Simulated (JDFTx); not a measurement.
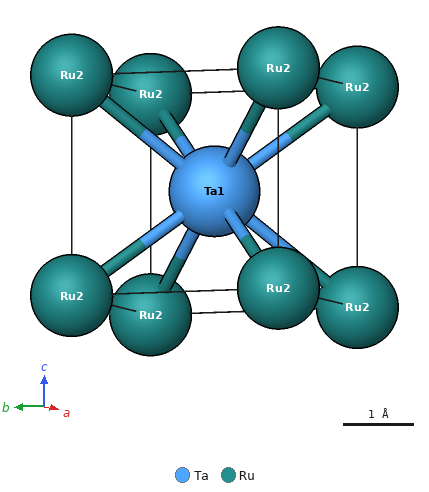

Fig. 1: The structure as given in the input (ball-and-stick view of the cell of the calculation, seen at an oblique angle; atoms are numbered from 1 in the order of the input). An atom can appear more than once, as a periodic image. Near neighbours in the periodic cell (some may lie outside the picture): Ta has 8 Ru at 2.76 Å; Ru has 8 Ta at 2.76 Å.

## Run report: TaRu, geometry relaxation (part 1 of 2)

- system: TaRu (Pm-3m, 2 atoms in the cell)
- method: Kohn-Sham DFT of a periodic cell, SCAN, SG15-PBE-1.2, no spin polarisation (JDFTx 1.7.0 (patched build))

The structure derives from an entry of the Crystallography Open Database.

### Log
```
*************** JDFTx 1.7.0 (patched build) ***************

Input parsed successfully to the following command list (including defaults):
[... the input with its defaults ...]

---------- Setting up symmetries ----------

Found 48 point-group symmetries of the bravais lattice
Found 48 space-group symmetries with basis
Applied RMS atom displacement 0 bohrs to make symmetries exact.

---------- Initializing the Grid ----------
R =
[      6.02256            0            0  ]
[            0      6.02256            0  ]
[            0            0      6.02256  ]
unit cell volume = 218.445
G =
[    1.04328          0          0  ]
[          0    1.04328          0  ]
[          0          0    1.04328  ]
Minimum fftbox size, Smin = [  52  52  52  ]
Chosen fftbox size, S = [  54  54  54  ]

---------- Initializing tighter grid for wavefunction operations ----------
R =
[      6.02256            0            0  ]
[            0      6.02256            0  ]
[            0            0      6.02256  ]
unit cell volume = 218.445
G =
[    1.04328          0          0  ]
[          0    1.04328          0  ]
[          0          0    1.04328  ]
Minimum fftbox size, Smin = [  36  36  36  ]
Chosen fftbox size, S = [  36  36  36  ]

---------- Exchange Correlation functional ----------
Initialized LibXC exchange functional 'SCAN exchange of Sun, Ruzsinszky, and Perdew'
Initialized LibXC correlation functional 'SCAN correlation of Sun, Ruzsinszky, and Perdew'

---------- Setting up pseudopotentials ----------
Width of ionic core gaussian charges (only for fluid interactions / plotting) set to 0

Reading pseudopotential file 'pseudo/Ta.upf':
  'Ta' pseudopotential, 'PBE' functional
  Generated using ONCVPSP code by D. R. Hamann
  27 valence electrons, 0 orbitals, 8 projectors, 602 radial grid points, with lMax = 3
  Core radius for overlap checks: 2.65 bohrs.

Reading pseudopotential file 'pseudo/Ru.upf':
  'Ru' pseudopotential, 'PBE' functional
  Generated using ONCVPSP code by D. R. Hamann
  16 valence electrons, 0 orbitals, 6 projectors, 602 radial grid points, with lMax = 2
  Core radius for overlap checks: 2.31 bohrs.

Initialized 2 species with 2 total atoms.

Folded 1 k-points by 2x2x2 to 8 k-points.

---------- Setting up k-points, bands, fillings ----------
Reduced to 4 k-points under symmetry.
Computing the number of bands and number of electrons
Calculating initial fillings.
nElectrons:  43.000000   nBands: 29   nStates: 4

----- Setting up reduced wavefunction bases (one per k-point) -----
average nbasis = 2655.875 , ideal nbasis = 2639.531

---------- Setting up ewald sum ----------
Optimum gaussian width for ewald sums = 2.140520 bohr.
Real space sum over 1331 unit cells with max indices [  5  5  5  ]
Reciprocal space sum over 2197 terms with max indices [  6  6  6  ]

---------- Allocating electronic variables ----------
Initializing wave functions:  (No orbitals for LCAO)  bandwidth-limited random numbers

--------- Lattice Minimization ---------

Setting the auxilliary hamiltonian equal to the subspace hamiltonian.

-------- Electronic minimization -----------
Will mix electronic and kinetic density at each iteration.
	FillingsUpdate:  mu: +2.300250715  nElectrons: 43.000000
	FillingsUpdate:  mu: +0.205418520  nElectrons: 43.000000
SCF: Cycle:  0   F: -309.813058923995698   dF: -6.506e+01   |Residual|: 2.143e+01   |deigs|: 3.274e+00
	FillingsUpdate:  mu: +0.131913168  nElectrons: 43.000000
SCF: Cycle:  1   F: -317.208960522941823   dF: -7.396e+00   |Residual|: 2.287e+01   |deigs|: 1.241e+00
	FillingsUpdate:  mu: +0.053954986  nElectrons: 43.000000
SCF: Cycle:  2   F: -307.244578665579127   dF: +9.964e+00   |Residual|: 3.275e+01   |deigs|: 5.217e-01
	FillingsUpdate:  mu: +1.374976487  nElectrons: 43.000000
SCF: Cycle:  3   F: -133.081606694709393   dF: +1.742e+02   |Residual|: 3.057e+01   |deigs|: 3.042e+00
	FillingsUpdate:  mu: +1.720919770  nElectrons: 43.000000
SCF: Cycle:  4   F: -277.738331573812275   dF: -1.447e+02   |Residual|: 2.033e+01   |deigs|: 3.803e+00
	FillingsUpdate:  mu: +1.414173551  nElectrons: 43.000000
SCF: Cycle:  5   F: -308.949470471701943   dF: -3.121e+01   |Residual|: 1.285e+01   |deigs|: 3.422e-01
	FillingsUpdate:  mu: +1.112370875  nElectrons: 43.000000
SCF: Cycle:  6   F: -331.234242138404056   dF: -2.228e+01   |Residual|: 5.142e+00   |deigs|: 4.140e-01
	FillingsUpdate:  mu: +0.953673695  nElectrons: 43.000000
SCF: Cycle:  7   F: -339.653252068149413   dF: -8.419e+00   |Residual|: 2.988e+00   |deigs|: 2.220e-01
	FillingsUpdate:  mu: +0.946735905  nElectrons: 43.000000
SCF: Cycle:  8   F: -340.623216481708937   dF: -9.700e-01   |Residual|: 4.849e+00   |deigs|: 8.382e-02
	FillingsUpdate:  mu: +0.935118315  nElectrons: 43.000000
SCF: Cycle:  9   F: -341.206435095077325   dF: -5.832e-01   |Residual|: 6.278e+00   |deigs|: 7.714e-02
	FillingsUpdate:  mu: +0.871352029  nElectrons: 43.000000
[... 41 further cycles ...]
SCF: Cycle: 51   F: -341.949112156358183   dF: +3.828e-05   |Residual|: 1.040e-02   |deigs|: 2.208e-03
	FillingsUpdate:  mu: +1.001847801  nElectrons: 43.000000
SCF: Cycle: 52   F: -341.949152178118482   dF: -4.002e-05   |Residual|: 1.870e-03   |deigs|: 1.755e-03
	FillingsUpdate:  mu: +1.001839860  nElectrons: 43.000000
SCF: Cycle: 53   F: -341.949153822347682   dF: -1.644e-06   |Residual|: 1.183e-04   |deigs|: 1.796e-03
	FillingsUpdate:  mu: +1.001836000  nElectrons: 43.000000
SCF: Cycle: 54   F: -341.949153703976037   dF: +1.184e-07   |Residual|: 7.053e-04   |deigs|: 1.437e-03
	FillingsUpdate:  mu: +1.001837487  nElectrons: 43.000000
SCF: Cycle: 55   F: -341.949153734901245   dF: -3.093e-08   |Residual|: 5.797e-04   |deigs|: 6.768e-04
	FillingsUpdate:  mu: +1.001839484  nElectrons: 43.000000
SCF: Cycle: 56   F: -341.949153807538892   dF: -7.264e-08   |Residual|: 2.774e-04   |deigs|: 2.671e-04
	FillingsUpdate:  mu: +1.001839980  nElectrons: 43.000000
SCF: Cycle: 57   F: -341.949153835468564   dF: -2.793e-08   |Residual|: 2.137e-05   |deigs|: 1.576e-04
	FillingsUpdate:  mu: +1.001840320  nElectrons: 43.000000
SCF: Cycle: 58   F: -341.949153835339871   dF: +1.287e-10   |Residual|: 3.440e-05   |deigs|: 6.064e-05
	FillingsUpdate:  mu: +1.001839902  nElectrons: 43.000000
SCF: Cycle: 59   F: -341.949153835603624   dF: -2.638e-10   |Residual|: 1.603e-05   |deigs|: 2.983e-05
	FillingsUpdate:  mu: +1.001839926  nElectrons: 43.000000
SCF: Cycle: 60   F: -341.949153835672860   dF: -6.924e-11   |Residual|: 2.867e-06   |deigs|: 1.455e-05
SCF: Converged (|Delta E|<1.000000e-09 for 2 iters).

Setting wave functions to eigenvectors of Hamiltonian
# Lattice vectors:
R =
[      6.02256            0            0  ]
[            0      6.02256            0  ]
[            0            0      6.02256  ]
unit cell volume = 218.445

# Strain tensor in Cartesian coordinates:
[            0            0            0  ]
[            0            0            0  ]
[            0            0            0  ]

# Stress tensor in Cartesian coordinates [Eh/a0^3]:
[  0.000297943            0            0  ]
[            0  0.000297943            0  ]
[            0            0  0.000297943  ]

# Ionic positions in lattice coordinates:
ion Ta   0.500000000000000   0.500000000000000   0.500000000000000 1
ion Ru   0.000000000000000   0.000000000000000   0.000000000000000 1

# Forces in Cartesian coordinates:
force Ta  -0.000000000000000   0.000000000000000   0.000000000000000 1
force Ru   0.000000000000000  -0.000000000000000  -0.000000000000000 1

# Energy components:
   Eewald =     -289.5456699871249384
       EH =       65.9541236509195272
     Eloc =     -168.6570820109872102
      Enl =      -49.3987532927901825
      Exc =      -29.5609895338222763
       KE =      129.2642803489518428
-------------------------------------
     Etot =     -341.9440908248532196
       TS =        0.0050630108196529
-------------------------------------
        F =     -341.9491538356728597

LatticeMinimize: Iter:   0  F: -341.949153835672860  |grad|_K:  1.872e-02

-------- Electronic minimization -----------
Will mix electronic and kinetic density at each iteration.
	FillingsUpdate:  mu: +1.001839926  nElectrons: 43.000000
	FillingsUpdate:  mu: +1.010554564  nElectrons: 43.000000
SCF: Cycle:  0   F: -341.945218624583276   dF: +2.424e-03   |Residual|: 2.849e-01   |deigs|: 7.325e-05
	FillingsUpdate:  mu: +1.006910587  nElectrons: 43.000000
SCF: Cycle:  1   F: -341.912164588171549   dF: +3.305e-02   |Residual|: 3.744e-01   |deigs|: 9.844e-03
	FillingsUpdate:  mu: +1.008296501  nElectrons: 43.000000
[... 12 further cycles ...]
SCF: Cycle: 14   F: -341.949486653326744   dF: -3.690e-10   |Residual|: 3.073e-05   |deigs|: 2.925e-06
	FillingsUpdate:  mu: +1.008305943  nElectrons: 43.000000
SCF: Cycle: 15   F: -341.949486653429631   dF: -1.029e-10   |Residual|: 2.576e-05   |deigs|: 8.628e-07
SCF: Converged (|Delta E|<1.000000e-09 for 2 iters).

Setting wave functions to eigenvectors of Hamiltonian
# Lattice vectors:
R =
[      6.01175            0            0  ]
[            0      6.01175            0  ]
[            0            0      6.01175  ]
unit cell volume = 217.272

# Strain tensor in Cartesian coordinates:
[  -0.00179438            0            0  ]
[            0  -0.00179438            0  ]
[            0            0  -0.00179438  ]

# Stress tensor in Cartesian coordinates [Eh/a0^3]:
[  0.000268936            0            0  ]
[            0  0.000268936            0  ]
[            0            0  0.000268936  ]

# Ionic positions in lattice coordinates:
ion Ta   0.500000000000000   0.500000000000000   0.500000000000000 1
ion Ru   0.000000000000000   0.000000000000000   0.000000000000000 1

# Forces in Cartesian coordinates:
force Ta   0.000000000000000   0.000000000000000  -0.000000000000000 1
force Ru   0.000000000000000   0.000000000000000   0.000000000000000 1

# Energy components:
   Eewald =     -290.0661588437146747
       EH =       65.7213404420117229
     Eloc =     -167.9197830616867009
      Enl =      -49.3949281294772220
      Exc =      -29.5712087328927282
       KE =      129.2862814915930016
-------------------------------------
     Etot =     -341.9444568341666013
       TS =        0.0050298192630155
-------------------------------------
        F =     -341.9494866534296307

LatticeMinimize: Iter:   1  F: -341.949486653429631  |grad|_K:  1.680e-02  alpha:  1.000e+00  linmin: -1.000e+00

-------- Electronic minimization -----------
Will mix electronic and kinetic density at each iteration.
	FillingsUpdate:  mu: +1.008305943  nElectrons: 43.000000
	FillingsUpdate:  mu: +1.085580668  nElectrons: 43.000000
SCF: Cycle:  0   F: -341.822030254827155   dF: -9.918e-03   |Residual|: 2.267e+00   |deigs|: 5.269e-03
	FillingsUpdate:  mu: +1.063240590  nElectrons: 43.000000
SCF: Cycle:  1   F: -341.763316942513654   dF: +5.871e-02   |Residual|: 1.155e+00   |deigs|: 6.123e-02
	FillingsUpdate:  mu: +1.068216885  nElectrons: 43.000000
[... 16 further cycles ...]
SCF: Cycle: 18   F: -341.951339988301072   dF: -3.763e-10   |Residual|: 1.082e-05   |deigs|: 2.329e-07
	FillingsUpdate:  mu: +1.066614715  nElectrons: 43.000000
SCF: Cycle: 19   F: -341.951339988359223   dF: -5.815e-11   |Residual|: 4.146e-06   |deigs|: 1.554e-07
SCF: Converged (|Delta E|<1.000000e-09 for 2 iters).

Setting wave functions to eigenvectors of Hamiltonian
# Lattice vectors:
R =
[      5.91954            0            0  ]
[            0      5.91954            0  ]
[            0            0      5.91954  ]
unit cell volume = 207.426

# Strain tensor in Cartesian coordinates:
[   -0.0171058            0            0  ]
[            0   -0.0171058            0  ]
[            0            0   -0.0171058  ]

# Stress tensor in Cartesian coordinates [Eh/a0^3]:
[  0.000125371            0            0  ]
[            0  0.000125371            0  ]
[            0            0  0.000125371  ]

# Ionic positions in lattice coordinates:
ion Ta   0.500000000000000   0.500000000000000   0.500000000000000 1
ion Ru   0.000000000000000   0.000000000000000   0.000000000000000 1

# Forces in Cartesian coordinates:
force Ta   0.000000000000000   0.000000000000000   0.000000000000000 1
force Ru   0.000000000000000  -0.000000000000000  -0.000000000000000 1

# Energy components:
   Eewald =     -294.5847909046013910
       EH =       63.8824668814361090
     Eloc =     -161.7351869586031796
      Enl =      -49.3653271027711966
      Exc =      -29.6812741199310786
       KE =      129.5363491123893027
-------------------------------------
     Etot =     -341.9477630920814022
       TS =        0.0035768962778193
-------------------------------------
        F =     -341.9513399883592228

LatticeMinimize: Iter:   2  F: -341.951339988359223  |grad|_K:  7.479e-03  alpha:  1.000e+00  linmin: -1.000e+00

-------- Electronic minimization -----------
Will mix electronic and kinetic density at each iteration.
	FillingsUpdate:  mu: +1.066614715  nElectrons: 43.000000
	FillingsUpdate:  mu: +1.125674096  nElectrons: 43.000000
SCF: Cycle:  0   F: -341.867260528007819   dF: +6.509e-03   |Residual|: 1.725e+00   |deigs|: 2.943e-03
	FillingsUpdate:  mu: +1.109724352  nElectrons: 43.000000
SCF: Cycle:  1   F: -341.811836094486466   dF: +5.542e-02   |Residual|: 9.281e-01   |deigs|: 4.823e-02
	FillingsUpdate:  mu: +1.113430082  nElectrons: 43.000000
[... 14 further cycles ...]
SCF: Cycle: 16   F: -341.951394611667240   dF: -1.569e-10   |Residual|: 7.907e-06   |deigs|: 5.117e-07
	FillingsUpdate:  mu: +1.108334379  nElectrons: 43.000000
SCF: Cycle: 17   F: -341.951394611694980   dF: -2.774e-11   |Residual|: 3.894e-06   |deigs|: 3.461e-07
SCF: Converged (|Delta E|<1.000000e-09 for 2 iters).

Setting wave functions to eigenvectors of Hamiltonian
# Lattice vectors:
R =
[      5.85133            0            0  ]
[            0      5.85133            0  ]
[            0            0      5.85133  ]
unit cell volume = 200.338

# Strain tensor in Cartesian coordinates:
[   -0.0284305            0            0  ]
[            0   -0.0284305            0  ]
[            0            0   -0.0284305  ]

# Stress tensor in Cartesian coordinates [Eh/a0^3]:
[  -0.00013135            0            0  ]
[            0  -0.00013135            0  ]
[            0            0  -0.00013135  ]

# Ionic positions in lattice coordinates:
ion Ta   0.500000000000000   0.500000000000000   0.500000000000000 1
ion Ru   0.000000000000000   0.000000000000000   0.000000000000000 1

# Forces in Cartesian coordinates:
force Ta   0.000000000000000  -0.000000000000000  -0.000000000000000 1
force Ru   0.000000000000000   0.000000000000000   0.000000000000000 1

# Energy components:
   Eewald =     -298.0184968368516252
       EH =       62.2507431875335158
     Eloc =     -156.7449559093596463
      Enl =      -49.3393770954663680
      Exc =      -29.7368758927308328
       KE =      129.6406492375440394
-------------------------------------
     Etot =     -341.9483133093309561
       TS =        0.0030813023640242
-------------------------------------
        F =     -341.9513946116949796

LatticeMinimize: Iter:   3  F: -341.951394611694980  |grad|_K:  7.568e-03  alpha:  1.000e+00  linmin:  1.000e+00
```

Launch command: `jdftx -c 1 -i TaRu.in -o TaRu.out`.
